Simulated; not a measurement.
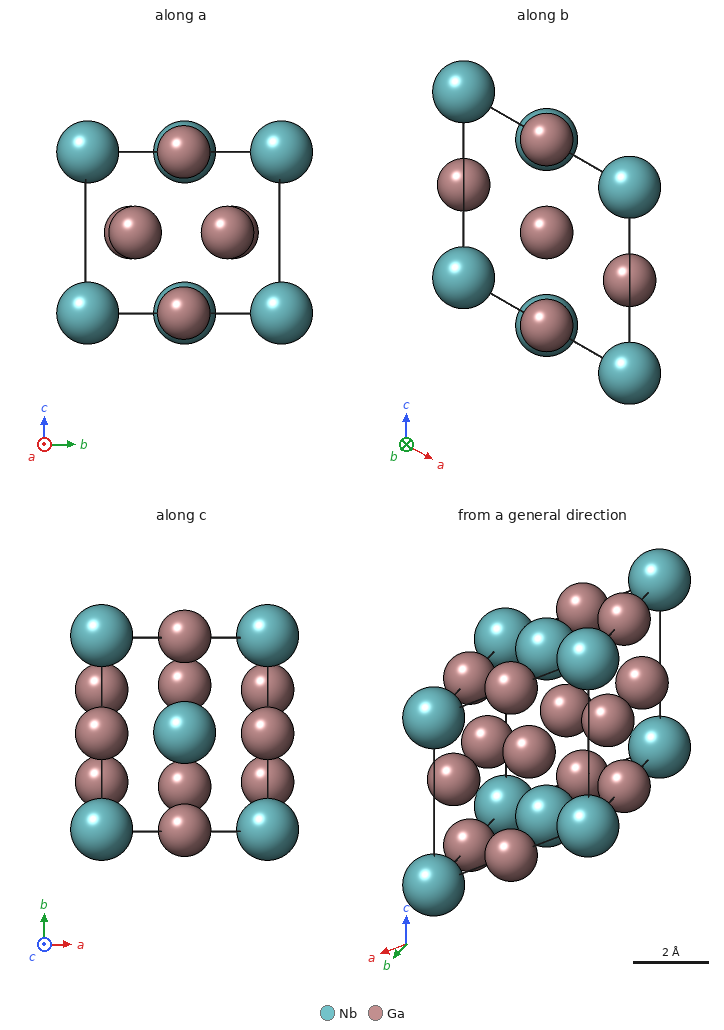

An orthographic spheres-only view of the structure, along the a axis, along the b axis, along the c axis and from a general direction. The edges of the conventional unit cell are marked.

Edges and angles: a = 5.120 Å, b = 5.182 Å, c = 4.972 Å, α = 90.00°, β = 119.92°, γ = 90.00°.

Question: What ratio of elements does the structure have?

Answer: NbGa₃. The cell holds 2 Nb, 6 Ga, counting shared atoms by their share.

Question: What kind of lattice is this?

Answer: Base-centred monoclinic.

Question: Determine the space group.

Answer: C2 (No. 5), with Nb on 2a, Ga on 2a, Ga on 2b and Ga on 2b.

The structure was taken from a measured structure from the Crystallography Open Database. The cell was then strained or its atoms displaced on purpose. It was set up as input for a calculation with the program.

Timing: the PBE single point behind this (4 atoms in its input) was stopped at its time limit after 4.1 min of wall time on one thread (processor not recorded). The program was a development build.
